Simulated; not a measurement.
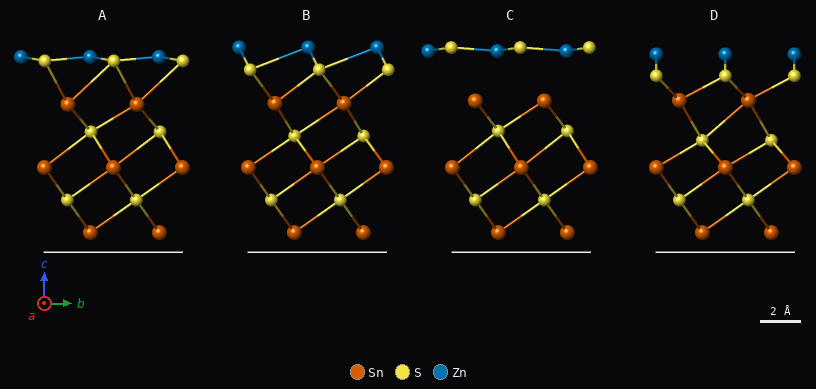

4 geometries from one constrained relaxation of a slab of composition ZnSn3S3 (cut from the Fm-3m phase), in shuffled order. A ball-and-stick model of the 2 × 2 repeat of the cell, outlined in the plane, without the vacuum, seen along the a axis.

Case: Zn put at a bridge S-S site. The slab is the (1 1 1) face of SnS with Zn on it. 3 atoms are held fixed.

These are results of an electronic-structure code, DFT PBEsol, scalar-relativistic, plane waves, PAW, not measurements. Set-up: plane-wave cutoff 420 eV; k-point mesh 9 × 9 × 1; occupations gaussian; smearing width 0.05 eV; no spin polarisation; dipole correction; atoms relaxed in a fixed cell; force threshold 0.03 eV/Å; at most 70 steps.

Order the frames from highest to lowest energy.

D, B, A, C. They are steps 0, 4, 9, 19, at +1.351 eV per cell of the calculation, +0.532 eV per cell of the calculation, +83.2 meV per cell of the calculation relative to the last. After 18 accepted moves (19 points after the start) the energy has fallen by 1.351 eV per cell of the calculation. Largest force component left free by the constraints: 2.5 eV/Å at the start, 0.0061 eV/Å at the end. 1 step only repeated the SCF at the same geometry. An S atom moves most: 1.44 Å along the normal (+c). Largest moves by element: S 1.44 Å, Zn 1.24 Å, Sn 0.02 Å. The lattice vectors keep their values. Among the contacts that change: S–Zn 3.683 → 2.351 Å, S–Sn 2.655 → 3.602 Å, S–Sn 2.655 → 3.554 Å, S–Sn 3.106 → 2.798 Å. New near contacts form, among them: S–Zn (3.68 → 2.35 Å). Near contacts open, among them: S–Sn (2.66 → 3.55 Å), S–Sn (2.66 → 3.60 Å). Among the angles between lasting bonds that change: S–Sn–S 96.5° → 85.5°, Sn–S–Sn 96.5° → 85.5°, Sn–S–Sn 96.5° → 85.5°.

Limits of the set-up: the periodic images lie only 4.1 Å apart, so the values are limited by the cell's size.

The PBEsol relaxation behind this (7 atoms in its input) took 5.8 min of wall time on 2 threads of Intel Xeon Platinum 8488C (Sapphire Rapids), with a peak memory of 0.84 GiB. Command: `dft run input.yaml --threads 2 --pin off --max-ram 5120MiB --backend cpu --events-out ev --progress --plain --runs-dir out`. The host was shared, so the time is rough. The program was a development build.
